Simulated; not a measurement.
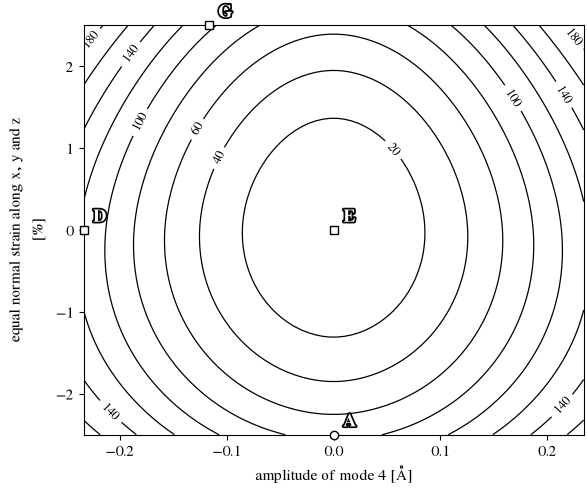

Ti (P6_3/mmc, No. 194; 2 atoms in the cell). The energy is mapped over a normal mode and a strain (zone-centre modes of the 2-atom cell of this scan) (x along [1 0 0], y along [1 2 0], z along [0 0 1] of the conventional cell). The first coordinate is: amplitude of mode 4 (125 cm⁻¹), largest displacement in the unstrained cell; the second: equal normal strain along x, y and z. Nothing is relaxed (the pattern is fixed in fractional coordinates). The scan uses a 5 × 5 grid; 15 points were computed and 10 follow by symmetry. Points are written as (first, second). Energies are in meV per cell, from the lowest grid point. Computed with DFT PBEsol, scalar-relativistic, plane waves, PAW. Settings: cutoff 520 eV, k-mesh 18×18×10 in the order of the run's cell vectors, gaussian smearing 0.15 eV, no spin polarisation.

In the figure: contour lines labelled in meV, lettered points. Between grid points the surface is interpolated.

> Is A the lowest point of the computed grid?

No. A lies 75 meV above the lowest grid point, which is at (0.000 Å, 0.00 %).

> Rank the lettered points by energy, lowest first.

E (0 meV), A (75 meV), G (104 meV), D (116 meV).

PAW datasets: the set soft_1.

The run behind this (2 atoms in its input) took 11 min of wall time on one thread of Arm Neoverse N1. The command was `dft run input.yaml --threads 1 --pin off --max-ram 2048MiB --backend cpu --events-out ev --progress --plain --runs-dir out`. The host was shared with other jobs. The program was a development build.
